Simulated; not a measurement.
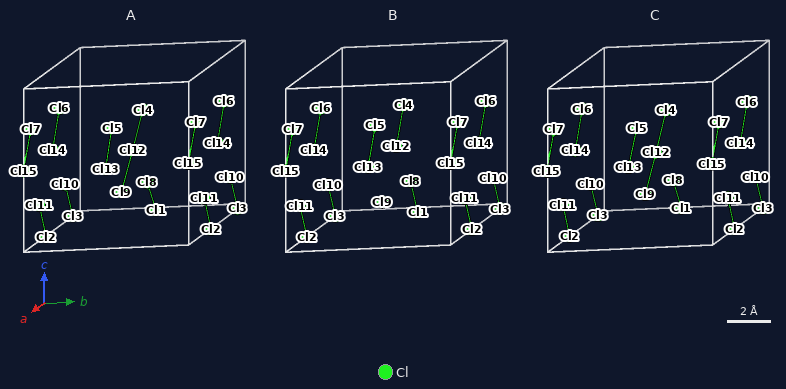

3 geometries from one relaxation of a defect cell of composition Cl, in shuffled order. A ball-and-stick model of the cell of the calculation (origin shifted), seen slightly off an axis.

Case: Cl vacancy, atoms relaxed.

Theory: DFT PBEsol, scalar-relativistic, plane waves, PAW. Settings: plane-wave cutoff 420 eV; k-point mesh 4 × 4 × 4; occupations gaussian; smearing width 0.05 eV; no spin polarisation; atoms relaxed in a fixed cell; force threshold 0.02 eV/Å; at most 50 steps.

### Put them in the order of the run, from the start to the converged end.

B, A, C. They are steps 0, 3, 15, at +0.391 eV per cell of the calculation, +0.107 eV per cell of the calculation relative to the last. The atom that moves furthest is Cl12 (0.39 Å along [3 0 −2]). The lattice vectors keep their values. Near-neighbour distances that change, for instance: Cl9–Cl12 2.952 → 2.223 Å, Cl4–Cl12 2.033 → 2.207 Å, Cl5–Cl13 2.033 → 2.010 Å, Cl1–Cl8 2.033 → 2.022 Å. New near contacts form: Cl9–Cl12 (2.95 → 2.22 Å). Over 14 accepted moves (15 points after the start) the energy falls by 0.391 eV per cell of the calculation. Largest force component: 0.45 eV/Å at the start, 0.015 eV/Å at the end. 1 step only repeated the SCF at the same geometry. The forces were under the threshold at step 9 (counted from 0), but the run went on from there. The run took 4.8 min on 4 threads of Arm Neoverse V2 (shared host), peak memory 1.2 GiB.

Limits of the set-up: the cell has an odd number of electrons but was run without spin polarisation; the periodic images lie only 7.8 Å apart, so the values are limited by the cell's size.
